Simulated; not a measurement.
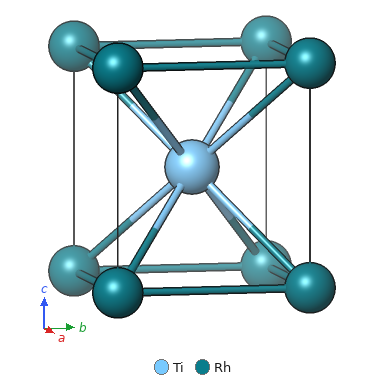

System: TiRh, space group P4/mmm (No. 123). The picture shows the conventional cell.

Starting cell:
```xyz
2
Lattice="2.9490 0.0000 0.0000 0.0000 2.9490 0.0000 0.0000 0.0000 3.3842" Properties=species:S:1:pos:R:3 pbc="T T T"
Ti    1.4745    1.4745    1.6921
Rh    0.0000    0.0000    0.0000
```

Method: volume, enthalpy and cell of a crystal along a series of hydrostatic pressures at zero temperature, keeping its symmetry; changes are against the given cell; the k mesh follows the cell and the gap; plane waves with PAW datasets, Γ-centred k mesh. Level: r2SCAN, no spin polarisation.

```json
{"setting": "wave cutoff", "value": "500 eV"}
{"setting": "occupations", "value": "Gaussian"}
{"setting": "k mesh at zero pressure", "value": "14×14×12"}
{"setting": "smearing width at zero pressure", "value": "0.1 eV"}
```

Predict the volume change against applied pressure. The applied pressure takes the values −3, 0, 3, 8, 15, 30, 60 GPa.

The volume change falls from 1.55 % at applied pressure −3 GPa to −17.56 % at 60 GPa. The solid is metallic at every point.

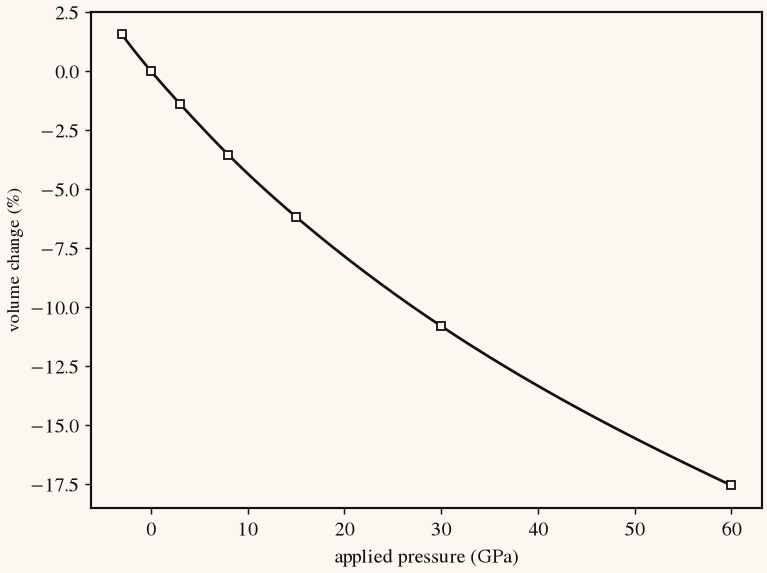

Caveats: far from the equilibrium volume.

Run times: 7 timed runs behind this (inputs of 2 atoms) needed 73 s to 2 min of wall time each (median 86 s), on one thread of Arm Neoverse V1 or Arm Neoverse V2. Of these: r2SCAN cell relaxation, 97 s. Launch command: `dft run input.yaml --threads 1 --pin off --max-ram 2560MiB --backend cpu --events-out ev --progress --plain --runs-dir out`. The hosts were shared with other jobs. The program was a development build.
